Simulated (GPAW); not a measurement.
K2Se (space group Fm-3m, No. 225): an entry of the Crystallography Open Database, as set up for an electronic-structure calculation.

```
Se K
1.0
     7.67600    0.00000    0.00000
     0.00000    7.67600    0.00000
     0.00000    0.00000    7.67600
Se K
4 8
Direct
  0.00000 0.00000 0.00000
  0.00000 0.50000 0.50000
  0.50000 0.00000 0.50000
  0.50000 0.50000 0.00000
  0.25000 0.25000 0.75000
  0.25000 0.75000 0.75000
  0.25000 0.75000 0.25000
  0.25000 0.25000 0.25000
  0.75000 0.25000 0.25000
  0.75000 0.75000 0.25000
  0.75000 0.75000 0.75000
  0.75000 0.25000 0.75000
```

Describe how the polyhedra about K are linked (bonds: K–Se below 3.7 Å).

K: KSe4 tetrahedron, sharing edges with six neighbours and corners with 16 neighbours.

They form a three-dimensional framework of corner- and edge-sharing tetrahedra.

Centre to centre across a shared edge: 3.84 Å; across a shared corner: 5.43 to 6.65 Å.

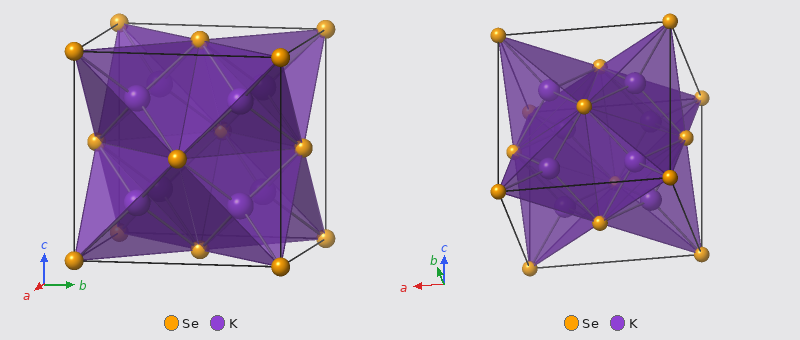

Polyhedra are drawn about K (bonds: K–Se below 3.7 Å); other atoms are plain spheres. Two views of the same piece.

A run of the PBE single point behind this (3 atoms in its input) took 24 s of wall time on one thread of Arm Neoverse V1. The host was shared with other jobs.
